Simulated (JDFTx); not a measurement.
## Ag: geometry relaxation

System: Ag (Immm, 1 atom in the cell).
Method: Kohn-Sham DFT of a periodic cell, PBE, PseudoDojo-SR-PBE-0.5-standard, no spin polarisation (JDFTx 1.7.0 (patched build)).

The structure derives from an entry of the Crystallography Open Database. It belongs to a series of runs on one base structure; here: relaxed cell strained by 0.01 in Voigt component 4.

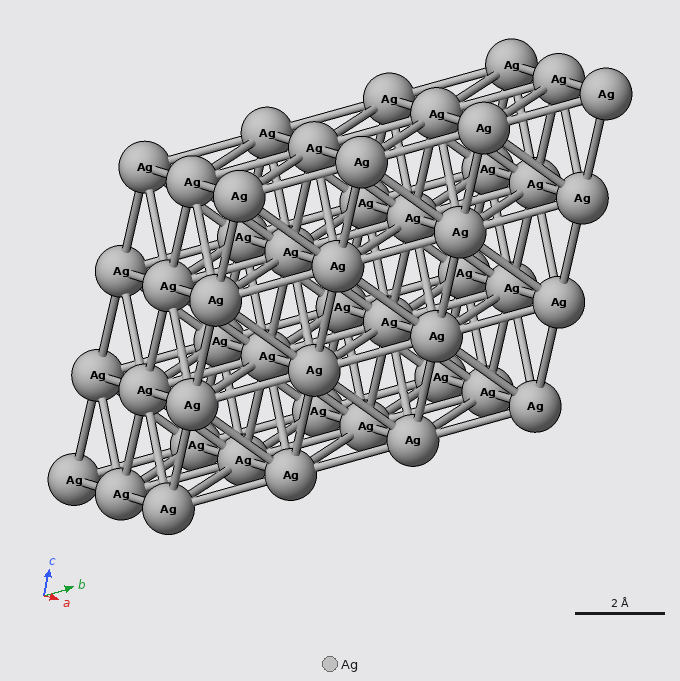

Figure 1. The structure as given in the input (ball-and-stick view of the reduced cell, repeated 2 × 3 × 3, seen slightly off an axis). Near neighbours in the crystal (not all of them lie inside the picture): Ag has 12 Ag at 2.91 to 2.94 Å.

Input file:
```
lattice \
    0.0000000000     3.9114900025     3.9114900025 \
    3.9310474524     0.0195574499     3.9114900025 \
    3.9310474524     3.9114900025     0.0195574499
coords-type Lattice
ion Ag     0.0000000000     0.0000000000     0.0000000000 1

ion-species pseudo/Ag.upf
elec-cutoff 41
elec-ex-corr gga-PBE
kpoint-folding 11 11 11
elec-smearing Fermi 0.0018374661
elec-n-bands 15
electronic-SCF nIterations 100 energyDiffThreshold 1e-10
electronic-minimize nIterations 30 energyDiffThreshold 1e-7
forces-output-coords Cartesian
ionic-minimize nIterations 20 energyDiffThreshold 1e-8 knormThreshold 2e-5

dump-name run.$VAR
dump End Ecomponents EigStats BandEigs Kpoints Forces Stress ElecDensity Dtot KEdensity
```

Machine: 1 thread of AMD EPYC (Zen 4), 16 GiB of memory available, shared host.

Run as:
```bash
jdftx -c 1 -i Ag.in -o Ag.out
```

What the program printed:
```
*************** JDFTx 1.7.0 (patched build) ***************

Input parsed successfully to the following command list (including defaults):
[... the input with its defaults ...]

---------- Setting up symmetries ----------

Non-trivial transmission matrix:
[   1   0   0  ]
[  -1   1   0  ]
[   0  -1   1  ]
with reduced lattice vectors:
[     -3.911490      0.000000      3.911490  ]
[      3.911490     -3.891933      3.911490  ]
[      0.019557      3.891933      0.019557  ]

Found 8 point-group symmetries of the bravais lattice
Found 8 space-group symmetries with basis
Applied RMS atom displacement 0 bohrs to make symmetries exact.

---------- Initializing the Grid ----------
R =
[            0      3.91149      3.91149  ]
[      3.93105    0.0195574      3.91149  ]
[      3.93105      3.91149    0.0195574  ]
unit cell volume = 119.687
G =
[   -0.80317   0.799174   0.799174  ]
[    0.80317  -0.807206   0.807206  ]
[    0.80317   0.807206  -0.807206  ]
Minimum fftbox size, Smin = [  36  32  32  ]
Chosen fftbox size, S = [  36  36  36  ]

---------- Exchange Correlation functional ----------
Initalized PBE GGA exchange.
Initalized PBE GGA correlation.

---------- Setting up pseudopotentials ----------
Width of ionic core gaussian charges (only for fluid interactions / plotting) set to 0

Reading pseudopotential file 'pseudo/Ag.upf':
  'Ag' pseudopotential, 'PBE' functional
  Generated using ONCVPSP code by D. R. Hamann
  19 valence electrons, 4 orbitals, 6 projectors, 1001 radial grid points, with lMax = 2
    4S    l: 0   occupation:  2.0   eigenvalue: -3.493089
    4P    l: 1   occupation:  6.0   eigenvalue: -2.152308
    4D    l: 2   occupation: 10.0   eigenvalue: -0.273545
    5S    l: 0   occupation:  1.0   eigenvalue: -0.161880
  Core radius for overlap checks: 1.53 bohrs.

Initialized 1 species with 1 total atoms.

Folded 1 k-points by 11x11x11 to 1331 k-points.

---------- Setting up k-points, bands, fillings ----------
Reduced to 216 k-points under symmetry.
Computing the number of bands and number of electrons
Calculating initial fillings.
nElectrons:  19.000000   nBands: 15   nStates: 216

----- Setting up reduced wavefunction bases (one per k-point) -----
average nbasis = 1500.790 , ideal nbasis = 1500.775

---------- Setting up ewald sum ----------
Optimum gaussian width for ewald sums = 1.994629 bohr.
Real space sum over 2197 unit cells with max indices [  6  6  6  ]
Reciprocal space sum over 2197 terms with max indices [  6  6  6  ]

---------- Allocating electronic variables ----------
Initializing wave functions:  linear combination of atomic orbitals
Note: number of bands (15) exceeds available atomic orbitals (10)
Ag pseudo-atom occupations:   s ( 2 1 )  p ( 6 )  d ( 10 )
	FillingsUpdate:  mu: +0.611590287  nElectrons: 19.000000
LCAOMinimize: Iter:   0  F: -147.3900044977872597  |grad|_K:  9.626e-04  alpha:  1.000e+00
	FillingsUpdate:  mu: +0.625634992  nElectrons: 19.000000
LCAOMinimize: Iter:   1  F: -147.4000671056149656  |grad|_K:  5.639e-05  alpha:  5.005e-01  linmin:  2.463e-01  cgtest: -1.052e+00
LCAOMinimize: 	Bad step direction: g.d > 0.
[... 8 lines of inner loops ...]
LCAOMinimize: Encountered beta<0, resetting CG.
	FillingsUpdate:  mu: +0.624821668  nElectrons: 19.000000
LCAOMinimize: Iter:   5  F: -147.4001053092121936  |grad|_K:  2.398e-08  alpha:  5.045e-01  linmin: -2.527e-04  cgtest:  1.314e-03
LCAOMinimize: Converged (|Delta F|<1.000000e-06 for 2 iters).

-------- Electronic minimization -----------
Will mix electronic density at each iteration.
	FillingsUpdate:  mu: +0.624821668  nElectrons: 19.000000
	FillingsUpdate:  mu: +0.617012406  nElectrons: 19.000000
SCF: Cycle:  0   F: -147.409189921101728   dF: -9.085e-03   |Residual|: 2.802e-02   |deigs|: 2.518e-01
	FillingsUpdate:  mu: +0.618463342  nElectrons: 19.000000
SCF: Cycle:  1   F: -147.409705067559031   dF: -5.151e-04   |Residual|: 5.784e-03   |deigs|: 7.897e-03
	FillingsUpdate:  mu: +0.618231456  nElectrons: 19.000000
SCF: Cycle:  2   F: -147.409708690386395   dF: -3.623e-06   |Residual|: 2.530e-03   |deigs|: 7.103e-04
	FillingsUpdate:  mu: +0.618053921  nElectrons: 19.000000
SCF: Cycle:  3   F: -147.409709396774417   dF: -7.064e-07   |Residual|: 4.877e-04   |deigs|: 3.840e-04
	FillingsUpdate:  mu: +0.618042712  nElectrons: 19.000000
SCF: Cycle:  4   F: -147.409709433731308   dF: -3.696e-08   |Residual|: 2.216e-04   |deigs|: 1.659e-04
	FillingsUpdate:  mu: +0.618034878  nElectrons: 19.000000
SCF: Cycle:  5   F: -147.409709463039206   dF: -2.931e-08   |Residual|: 1.817e-05   |deigs|: 1.467e-04
	FillingsUpdate:  mu: +0.618035913  nElectrons: 19.000000
SCF: Cycle:  6   F: -147.409709464739620   dF: -1.700e-09   |Residual|: 2.121e-05   |deigs|: 1.224e-04
	FillingsUpdate:  mu: +0.618036500  nElectrons: 19.000000
SCF: Cycle:  7   F: -147.409709465647722   dF: -9.081e-10   |Residual|: 7.498e-06   |deigs|: 4.933e-04
	FillingsUpdate:  mu: +0.618036498  nElectrons: 19.000000
SCF: Cycle:  8   F: -147.409709465719970   dF: -7.225e-11   |Residual|: 9.896e-06   |deigs|: 1.043e-04
	FillingsUpdate:  mu: +0.618036487  nElectrons: 19.000000
SCF: Cycle:  9   F: -147.409709465770817   dF: -5.085e-11   |Residual|: 3.626e-06   |deigs|: 7.457e-05
SCF: Converged (|Delta E|<1.000000e-10 for 2 iters).

Setting wave functions to eigenvectors of Hamiltonian

# Stress tensor in Cartesian coordinates [Eh/a0^3]:
[ -4.07609e-06            0            0  ]
[            0  -7.4026e-06  9.00806e-06  ]
[            0  9.00806e-06  -7.4026e-06  ]

# Ionic positions in lattice coordinates:
ion Ag   0.000000000000000   0.000000000000000   0.000000000000000 1

# Forces in Cartesian coordinates:
force Ag   0.000000000000000   0.000000000000000   0.000000000000000 1

# Energy components:
   Eewald =     -105.7865341477143346
       EH =       36.3531439008027419
     Eloc =     -113.5069425393924263
      Enl =       -1.8815758456337115
      Exc =      -23.1573407949083183
 Exc_core =        7.6093620368072363
       KE =       52.9603038374535444
-------------------------------------
     Etot =     -147.4095835525852465
       TS =        0.0001259131855789
-------------------------------------
        F =     -147.4097094657708169

IonicMinimize: Iter:   0  F: -147.409709465770817  |grad|_K:  0.000e+00
IonicMinimize: Converged (|grad|_K<2.000000e-05).

#--- Lowdin population analysis ---
# oxidation-state Ag +0.123

Dumping 'run.eigStats' ...
	eMin: -2.769151 at state 0 ( [ +0.000000 +0.000000 +0.000000 ] spin 0 )
	HOMO: +0.617431 at state 215 ( [ +0.454545 -0.272727 -0.272727 ] spin 0 )
	mu  : +0.618036
	LUMO: +0.618921 at state 42 ( [ +0.090909 +0.000000 -0.454545 ] spin 0 )
	eMax: +1.539813 at state 152 ( [ +0.363636 +0.000000 -0.272727 ] spin 0 )
	HOMO-LUMO gap: +0.001490
	Optical gap  : +0.116662 at state 68 ( [ +0.090909 +0.454545 +0.454545 ] spin 0 )
Done!
```

Summary:

```csv
quantity,value
outcome,converged
space group (tolerance 0.01 Å),Immm (71)
electrons treated,19
free energy,−4011.2225 eV
Fermi energy,16.818 eV
gap on the k-point mesh,none (metallic)
pressure,0.19 GPa
final volume,17.74 Å³
largest force (length of the vector),under 0.001 eV/Å
wall time,1.8 min
peak memory,0.22 GiB
```
